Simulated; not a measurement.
## YCl: an electron-density study

Space group R-3m.

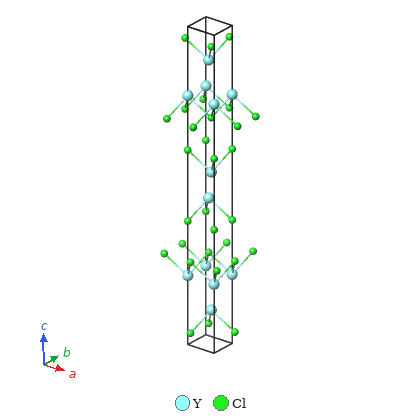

The conventional cell.

```xyz
12
Lattice="3.7523 0.0000 0.0000 -1.8761 3.2496 0.0000 0.0000 0.0000 27.5250" Properties=species:S:1:pos:R:3 pbc="T T T"
Y     0.0000    0.0000    5.9682
Y     1.8762    1.0832   15.1432
Y     0.0000    2.1664   24.3183
Y     1.8762    1.0832    3.2067
Y     0.0000    2.1664   12.3818
Y     0.0000    0.0000   21.5568
Cl    0.0000    2.1664    1.5130
Cl    0.0000    0.0000   10.6880
Cl    1.8762    1.0832   19.8629
Cl    0.0000    2.1664    7.6621
Cl    0.0000    0.0000   16.8370
Cl    1.8762    1.0832   26.0120
```

These are results of DFT PBE, scalar-relativistic, plane waves, PAW, not measurements.

Core electrons are frozen (PAW), so the maps are meaningful between the atoms, not at the nuclei.

### 1. Bonding charge

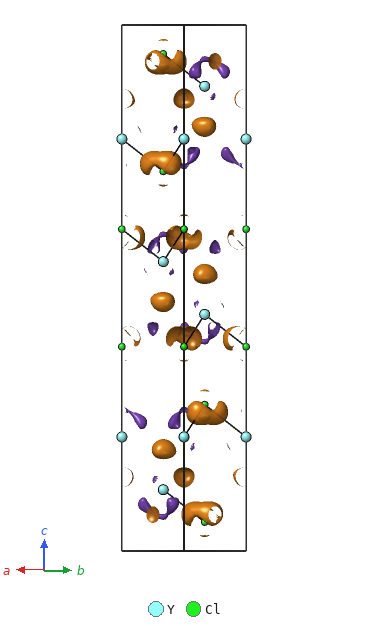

*Bonding charge density, ρ(crystal) − Σ ρ(neutral atoms): orange surfaces at +0.03 and purple ones at −0.03 e/Å³, in the conventional cell seen along [110] (the regions close to the nuclei are left out). Cores are masked to 1.0 Å (Y) and 0.7 Å (Cl).*

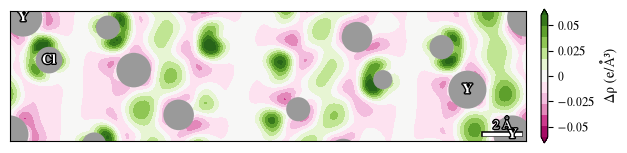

The same field as a map on the (111) plane of the conventional cell, with grey discs over the atomic cores.

Question: Describe the bonding charge.

Answer: Cl–Y (2.75 Å): Δρ is +0.03 e/Å³ at the midpoint.
Y–Y (3.51 Å): Δρ is +0.006 e/Å³ at the midpoint.
Over the whole cell, outside the masked cores, the largest gain, 0.08 e/Å³, lies 0.9 Å from a chlorine nucleus, and the largest loss, 0.04 e/Å³, lies 1.3 Å from an yttrium nucleus.
The rearranged charge, half the integral of |Δρ|, is about 0.19 e an atom.
Bader charges: Y +0.79 and Cl −0.79 e.

### 2. Moving an atom

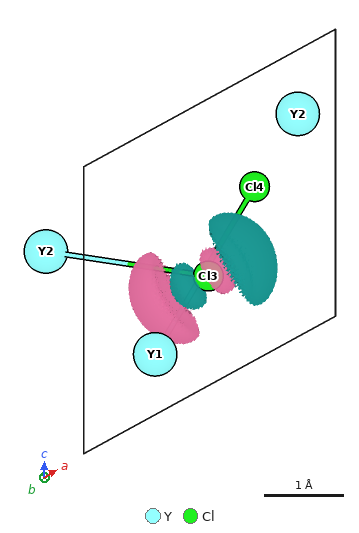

YCl: one atom of the 4-atom cell (and its periodic copies) was moved a little. Density after less density before, teal at +0.3 and pink at −0.3 e/Å³, seen along the b axis; cell a = 9.43 Å, b = 9.43 Å, c = 9.43 Å, α = 22.96°, β = 22.96°, γ = 22.96°. The lobes lie largely inside the PAW sphere, where the density is a smoothed one.

Question: Which atom moved, and which way?

Answer: Cl3 moved towards the teal lobe, up and to the right in the picture. In the run the shift was 0.15 Å along [1 −1 0] in the axes of the cell drawn.

Question: How much does the computed force on the atom change?

Answer: The force on it changes by 0.27 eV/Å along the move, against it: a stiffness of about 1.8 eV/Å² for this sublattice shift.

### 3. Change of volume

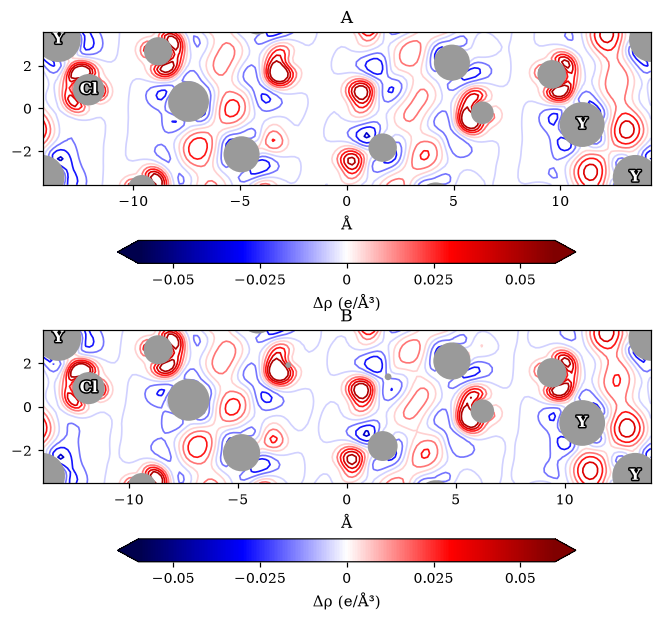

YCl: deformation density on the (111) plane of the conventional cell at two volumes, with the same fractional coordinates and one colour scale. Grey discs cover the cores. Panel B has 94 % of the volume of panel A.

Question: What changes between the database cell and the scaled one?

Answer: From A to B, Cl–Y goes from 2.75 to 2.69 Å, and Δρ at its midpoint from +0.029 to +0.032 e/Å³.
- The pressure is 1.6 GPa in A and 5.1 GPa in B.
- Bader charges in A: Y +0.79 and Cl −0.79 e; in B: Y +0.78 and Cl −0.78 e.
- The rearranged charge is 0.19 e an atom in A and 0.18 e in B.
- The scaled cell isn't relaxed: forces reach 0.6 eV/Å.

### 4. Putting it together

Charge passes from Y (Pauling electronegativity 1.22) to Cl (3.16), the direction that the scale predicts; the Bader charges fall short of whole formal charges, as they usually do. The two pressures give a mean stiffness −ΔP/Δln V of about 56 GPa over this range, with the atoms held at their fractional positions.

Run times: 50 s (base cell), 120 s (moved atom) and 42 s (scaled cell), on 1 thread of Arm Neoverse V2 (shared host).
